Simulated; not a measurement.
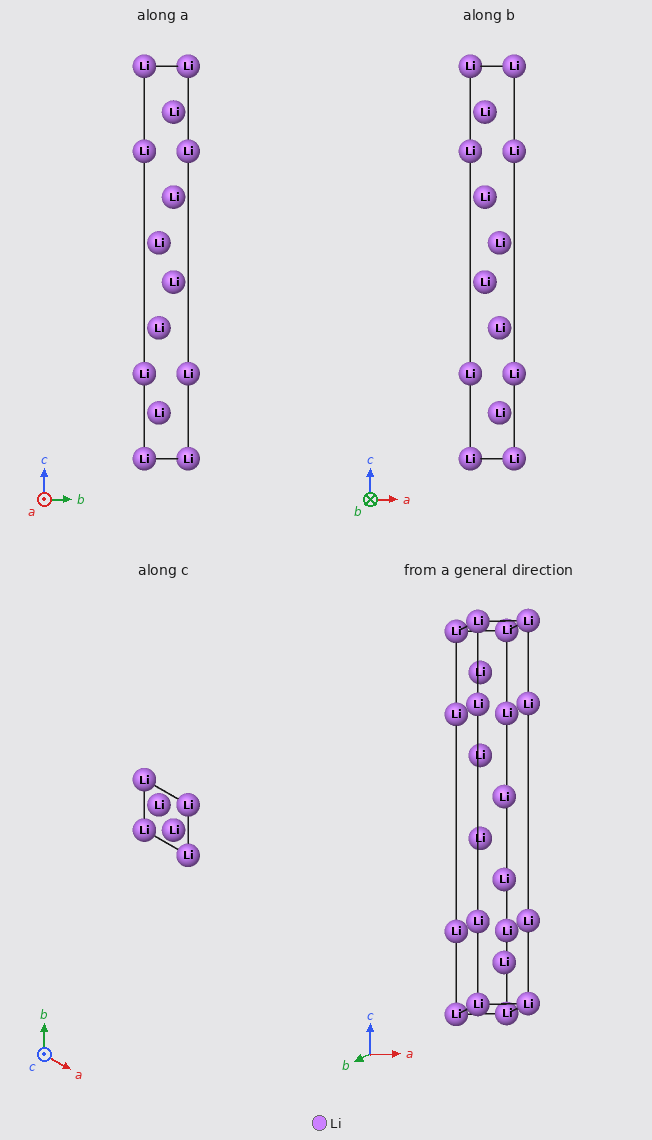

The crystal in a spheres-only representation, seen along the a axis, along the b axis, along the c axis and from a general direction. Thin lines show the conventional unit cell, with boundary atoms drawn in all their periodic places.

Lattice: a = 3.13 Å, b = 3.13 Å, c = 24.37 Å, α = 90.00°, β = 90.00°, γ = 120.00°.

How many atoms does the cell contain?

9 (lithium), counting shared atoms by their share.

State the lattice type.

Rhombohedral (trigonal R) lattice; the crystal system is trigonal.

Identify the space group.

R-3m (No. 166), with Li on 3a and Li on 6c.

The structure comes from a measured structure from the Crystallography Open Database. The cell was then strained or its atoms displaced on purpose. It went into a calculation with the program.

Cost: the PBE single point behind this (3 atoms in its input) took 19 s of wall time on one thread (processor not recorded). The program was a development build.
